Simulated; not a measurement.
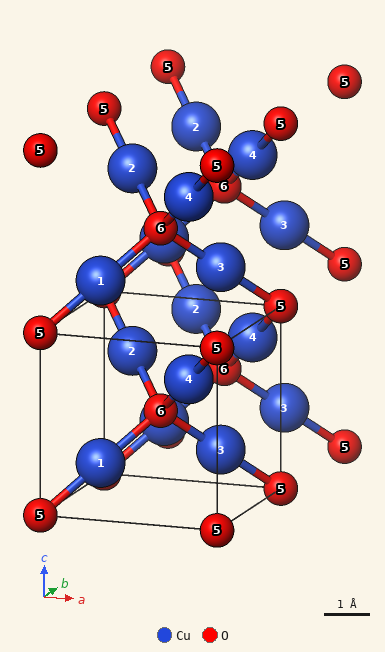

This is solid Cu2O (built on the measured structure type) at its r2SCAN-relaxed geometry. A ball-and-stick model of the cell of the calculation, repeated 1 × 2 × 2 with one cell outlined, seen slightly off an axis.

The calculation used DFT, r2SCAN, plane waves, PAW. Set-up: plane-wave cutoff 500 eV; k-point mesh 6 × 6 × 6; occupations fixed; no spin polarisation.

Change: The cell is strained by +5.1 % along c and none across it (volume +5.1 %). The atoms were relaxed with r2SCAN under that strain, and this is a single point on that geometry.

**What is the effect?**

It costs 13.6 meV per atom. The pressure goes from 0.0 to −5.7 GPa. The principal stresses (compression positive) are −6.5 GPa along c and −5.3 GPa across it. All forces vanish by symmetry. Some distances before and after: Cu–O 1.839 → 1.870 Å. The space group (tolerance 0.01 Å) goes from Pn-3m (No. 224) to P4_2/nnm (No. 134).

The changed structure in the same view:

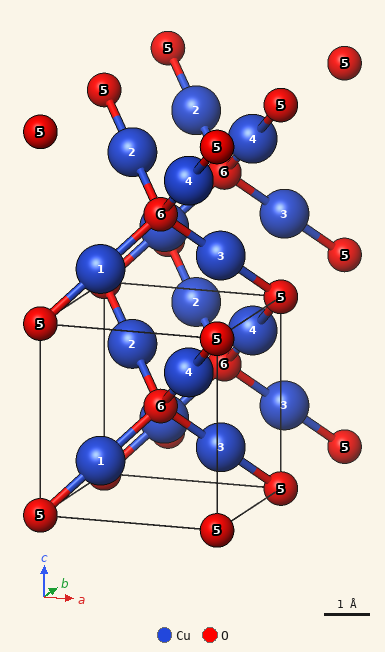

Timing: of two timed runs behind this (r2SCAN single point; inputs of 6 atoms), the shorter needed 3.6 s of wall time and the longer 7.1 s, on 4 threads of Arm Neoverse V1. The hosts were shared with other jobs. The program was a development build.
